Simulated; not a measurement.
System: Ta, space group Im-3m (No. 229).

Starting cell:
```cif
data_structure
_symmetry_space_group_name_H-M 'P 1'
_symmetry_Int_Tables_number 1
_cell_length_a 2.8410
_cell_length_b 2.8410
_cell_length_c 2.8410
_cell_angle_alpha 109.471
_cell_angle_beta 109.471
_cell_angle_gamma 109.471
_cell_volume 17.65
loop_
_atom_site_label
_atom_site_type_symbol
_atom_site_fract_x
_atom_site_fract_y
_atom_site_fract_z
_atom_site_occupancy
Ta1 Ta 0.00000 0.00000 0.00000 1
```

How it was computed, with an electronic-structure code: third-order Birch-Murnaghan fit to density functional energies at scaled volumes of the given relaxed cell, shape and atoms relaxed at each volume (as far as symmetry leaves them free); energies count from the fitted minimum; plane waves with PAW datasets, Γ-centred k mesh. Level: PBEsol, no spin polarisation.

| setting | value |
| --- | --- |
| wave cutoff | 420 eV |
| k mesh | 18×18×18 |
| occupations | Gaussian |
| smearing width | 0.1 eV |

Predict the energy above the minimum and pressure against volume. The volume takes the values 15.534, 16.063, 16.593, 17.123, 17.652, 18.182, 18.711, 19.417 Å³/atom.

A third-order Birch–Murnaghan fit gives V0 = 17.65 Å³/atom, B0 = 209 GPa and B′ = 4.0. The energy above the minimum is 204.1 meV/atom at volume 15.534 Å³/atom and 98.3 meV/atom at 19.417 Å³/atom; the lowest computed point is at volume 17.652 Å³/atom (0.1 meV/atom). The pressure falls from 34.09 GPa at volume 15.534 Å³/atom to −16.48 GPa at 19.417 Å³/atom, and changes sign near 17.65 Å³/atom. The solid is metallic at every point.

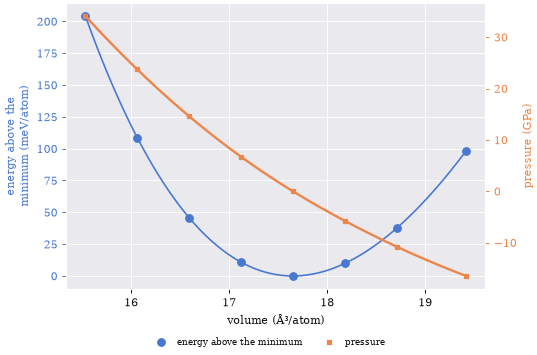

Wall time of the runs, where recorded: PBEsol single point (7 runs), 1.1 to 2.9 s each on one thread; PBEsol cell relaxation, 3.3 s on 2 threads. They ran on Arm Neoverse V1 or Intel Xeon 6975P-C (Granite Rapids). Launch command of the longest: `dft run input.yaml --threads 2 --pin off --max-ram 5120MiB --backend cpu --events-out ev --progress --plain --runs-dir out`. This isn't a like-for-like benchmark. The hosts were shared, and the program was a development build.
